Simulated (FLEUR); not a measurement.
**Energy of BaO along an even scaling of the cell**

System: BaO (Fm-3m, 2 atoms in the cell).
Method: Kohn-Sham DFT of a periodic cell, PBE, all-electron, no spin polarisation (FLEUR MaX-R8.1 (later development tree)).

The 7 runs differ only in the geometry, by an even scaling of the cell at fixed fractional positions. The structure derives from an entry of the Crystallography Open Database.

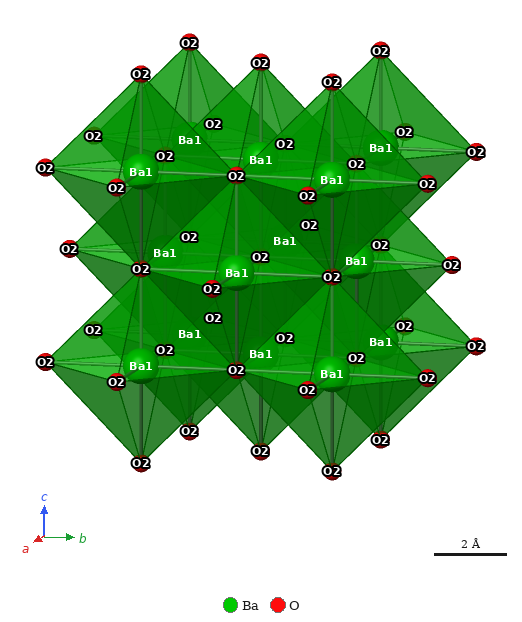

Figure 1. The structure of run 4 (polyhedral view of the cell 4 times as large as that of the calculation, set on its symmetry axes, seen slightly off an axis; polyhedra are completed across the faces of the cell; atoms are numbered from 1 in the order of the input).

## Input of run 4
```
<?xml version="1.0" encoding="UTF-8" standalone="no"?>
<fleurInput fleurInputVersion="0.39">
   <comment>
      BaO                                                                                                 
   </comment>
   <calculationSetup>
      <cutoffs Kmax="4.1" Gmax="12.7" GmaxXC="12.7" numbands="0"/>
      <scfLoop itmax="60" minDistance="0.00001" maxIterBroyd="15" imix="Anderson" alpha="0.05" precondParam="0.0" spinf="2.0" sdNocoIR="T"/>
      <coreElectrons ctail="T" frcor="F" kcrel="0" coretail_lmax="0"/>
      <xcFunctional name="pbe" relativisticCorrections="F"/>
      <magnetism jspins="1"/>
      <soc l_soc="F" theta="0.0" phi="0.0" spav="F"/>
      <expertModes spex="0" secvar="F"/>
      <geometryOptimization l_f="T" forcealpha="1.0" forcemix="BFGS" epsdisp="0.0005" epsforce="0.0002"/>
      <ldaU l_linMix="F" mixParam="0.05" spinf="1.0"/>
   </calculationSetup>
   <cell>
      <bzIntegration valenceElectrons="26.0" mode="hist" fermiSmearingEnergy="0.00183747">
         <kPointListSelection listName="default-1"/>
         <!-- k-points included here -->
         <xi:include xmlns:xi="http://www.w3.org/2001/XInclude" href="kpts.xml"> </xi:include>
      </bzIntegration>
      <!-- symmetry operations included here -->
      <xi:include xmlns:xi="http://www.w3.org/2001/XInclude" href="sym.xml"> </xi:include>
      <bulkLattice scale="1.0">
         <bravaisMatrix>
            <row-1>    0.0000000000000000     5.1967468426499996     5.1967468426499996</row-1>
            <row-2>    5.1967468426499996     0.0000000000000000     5.1967468426499996</row-2>
            <row-3>    5.1967468426499996     5.1967468426499996     0.0000000000000000</row-3>
         </bravaisMatrix>
      </bulkLattice>
   </cell>
   <atomSpecies>
      <species name="Barium (Ba)" element="Ba" atomicNumber="56">
         <mtSphere radius="2.58" gridPoints="879" logIncrement="0.015"/>
         <atomicCutoffs lmax="11" lnonsphr="8"/>
         <electronConfig flipSpins="F">
            <coreConfig>(1s1/2) (2s1/2) (2p1/2) (2p3/2) (3s1/2) (3p1/2) (3p3/2) (4s1/2) (3d3/2) (3d5/2) (4p1/2) (4p3/2)</coreConfig>
            <valenceConfig>(5s1/2) (4d3/2) (4d5/2) (5p1/2) (5p3/2) (6s1/2)</valenceConfig>
         </electronConfig>
         <energyParameters s="6" p="5" d="4" f="4"/>
         <lo type="SCLO" l="0" n="5" eDeriv="0"/>
         <lo type="HELO" l="1" n="6" eDeriv="0"/>
         <lo type="HELO" l="1" n="6" eDeriv="1"/>
         <lo type="HELO" l="2" n="5" eDeriv="0"/>
         <lo type="HELO" l="2" n="5" eDeriv="1"/>
         <lo type="SCLO" l="3" n="4" eDeriv="2"/>
      </species>
      <species name="Oxygen (O)" element="O" atomicNumber="8">
         <mtSphere radius="2.09" gridPoints="715" logIncrement="0.015"/>
         <atomicCutoffs lmax="9" lnonsphr="7"/>
         <electronConfig flipSpins="F">
            <coreConfig>(1s1/2)</coreConfig>
            <valenceConfig>(2s1/2) (2p1/2) (2p3/2)</valenceConfig>
            <stateOccupation state="(2p1/2)" spinUp="0.666667" spinDown="0.666667"/>
            <stateOccupation state="(2p3/2)" spinUp="1.333333" spinDown="1.333333"/>
         </electronConfig>
         <energyParameters s="2" p="2" d="3" f="4"/>
         <lo type="SCLO" l="0" n="2" eDeriv="2"/>
         <lo type="SCLO" l="1" n="2" eDeriv="2"/>
         <lo type="SCLO" l="2" n="3" eDeriv="2"/>
      </species>
   </atomSpecies>
   <atomGroups>
      <atomGroup species="Barium (Ba)">
         <relPos label="                   1">.0000000000 .0000000000 .0000000000</relPos>
         <force calculate="T" relaxXYZ="TTT"/>
      </atomGroup>
      <atomGroup species="Oxygen (O)">
         <relPos label="                   2">1.000/2.000 1.000/2.000 1.000/2.000</relPos>
         <force calculate="T" relaxXYZ="TTT"/>
      </atomGroup>
   </atomGroups>
   <output dos="F" band="F" slice="F">
      <checks vchk="F" cdinf="F"/>
      <bandDOS minEnergy="-.5*Htr" maxEnergy="0.5*Htr" sigma="0.015" storeEVData="T"/>
      <vacuumDOS vacdos="F" integ="F" star="F" nstars="0" locx1="0.0" locy1="0.0" locx2="0.0" locy2="0.0" nstm="0" tworkf="0.0"/>
      <unfoldingBand unfoldBand="F" supercellX="1" supercellY="1" supercellZ="1"/>
      <plotting iplot="0" polar="F">
         <plot TwoD="T" vec1="  1.0  0.0  0.0" vec2="  0.0  1.0  0.0" vec3="  0.0  0.0  1.0" zero="  0.0  0.0  0.0" file="plot"/>
      </plotting>
      <chargeDensitySlicing numkpt="0" minEigenval="0.0" maxEigenval="0.0" nnne="0" pallst="F"/>
      <specialOutput eonly="F"/>
      <moessbauerParams electricFieldGradient="T" isomerShift="T" coreHyperfine="T" valenceHyperfine="T"/>
      <magneticCircularDichroism mcd="F" energyLo="-10.0" energyUp="0.0"/>
   </output>
  <!-- We include the file relax.xml here to enable relaxations (see documentation) -->
  <xi:include xmlns:xi="http://www.w3.org/2001/XInclude" href="relax.xml"> <xi:fallback/> </xi:include>
</fleurInput>
```

Command:
```bash
inpgen -f crystal.txt -profile fastHighL; fleur_MPI
```

Lattice vectors (Å) and fractional positions of run 4:
```
   0.000000    2.750000    2.750000
   2.750000    0.000000    2.750000
   2.750000    2.750000    0.000000
Ba  0.000000  0.000000  0.000000
O   0.500000  0.500000  0.500000
```

Run 5 has the same physical settings and fractional positions; its lattice vectors (Å) are:
```
   0.000000    2.768212    2.768212
   2.768212    0.000000    2.768212
   2.768212    2.768212    0.000000
```

## Results, with one run withheld

```csv
run,volume per atom (Å³),"free energy per atom, from the lowest run given (meV)",gap on the mesh (eV)
1,19.549,53.14,1.73
2,19.965,32.86,1.81
3,20.381,17.94,1.89
4,20.797,7.79,1.97
5,21.213,?,?
6,21.629,0.00,2.10
7,22.045,1.48,2.15
```

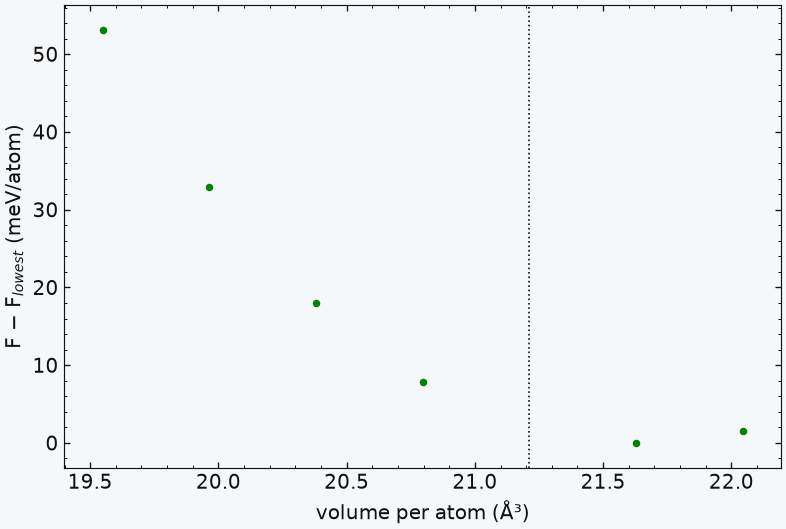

Figure 2. Free energy per atom of the runs given; the dotted line marks run 5.

Fit the runs given and predict run 5.

A cubic polynomial in V^(−2/3) (the Birch–Murnaghan form), fitted to the 6 runs given, misses them by at most 0.01 meV per atom. With x = V^(−2/3) − 0.13266 Å⁻², it reads F = 9.843 + 5040 x + 6.5038e+05 x² + 1.5105e+06 x³ (meV per atom). At run 5 it gives 1.97 meV per atom, and the run itself gives 1.99. The fit has its minimum at 21.651 Å³ per atom, where V d²F/dV² gives 69 GPa: the bulk modulus at this level, since symmetry fixes the shape and the positions. The gap on the mesh goes, without turning, from 1.73 eV in run 1 to 2.15 eV in run 7; run 5 has 2.04 eV. These are gaps of this functional on this mesh, which can miss the band edges; they aren't the measured gap.

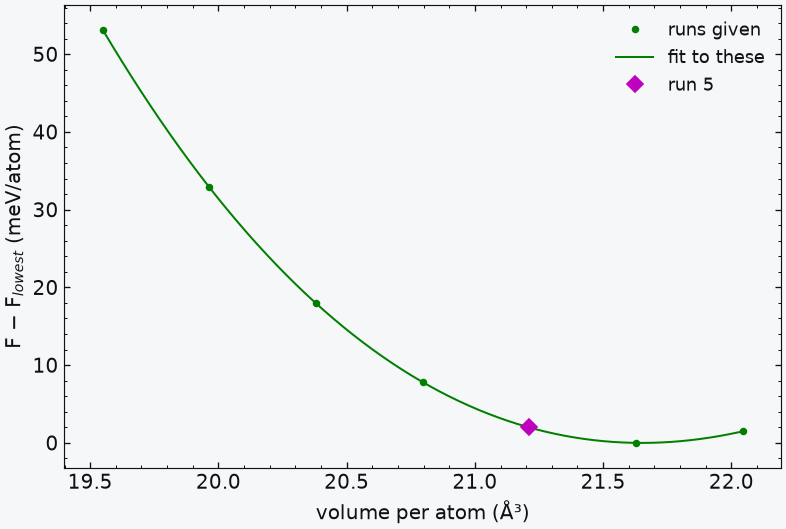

Figure 3. The fit and the withheld run.

## Output (run 5)
```
Welcome to FLEUR        (www.flapw.de)
      MaX-Release 8.1          (www.max-centre.eu)

 ========== k-point set info ==========
 Selected k-point list: default-1
 k-point list type: mesh
 8 x 8 x 8
 Number of k points: 29

 ------------Calculation Setup---------------------------
 Number of MPI-tasks      :            1
 Number of PE/node        :            1
 Number of OMP-threads    :            1
 Most efficient MPI parallelization for:
           1          29
 Additional eigenvalue parallelization possible
 Number of basis functions:          427
 Approximate size of matrices (H+S) per k-point:         0.003 GB
 --------------------------------------------------------

 Iteration:     1   Distance:      20.44044750 me/bohr^3

 Iteration:     2   Distance:      16.73627751 me/bohr^3

 Iteration:     3   Distance:       5.66660371 me/bohr^3

 Iteration:     4   Distance:       9.79902531 me/bohr^3

 Iteration:     5   Distance:       1.29209453 me/bohr^3

 Iteration:     6   Distance:       1.29027977 me/bohr^3

 Iteration:     7   Distance:       0.23036103 me/bohr^3

 Iteration:     8   Distance:       0.22834548 me/bohr^3

 Iteration:     9   Distance:       0.01990433 me/bohr^3

 Iteration:    10   Distance:       0.00795482 me/bohr^3

 Iteration:    11   Distance:       0.00710365 me/bohr^3

 Iteration:    12   Distance:       0.00266005 me/bohr^3

 Iteration:    13   Distance:       0.00338877 me/bohr^3

 Iteration:    14   Distance:       0.00010486 me/bohr^3

 Iteration:    15   Distance:       0.00001272 me/bohr^3

 Iteration:    16   Distance:       0.00001144 me/bohr^3

 Iteration:    17   Distance:       0.00000465 me/bohr^3

 ********************************************************************
 Run finished successfully
 Stop message:
   all done
 ********************************************************************
```

Wall time of the runs with 2 atoms in the input: PBE equation of state (6 runs), 26 to 30 s each; PBE single point, 45 s. They ran on one thread of Arm Neoverse V2. Each time covers all that its run computed. The hosts were shared, so the times are rough.
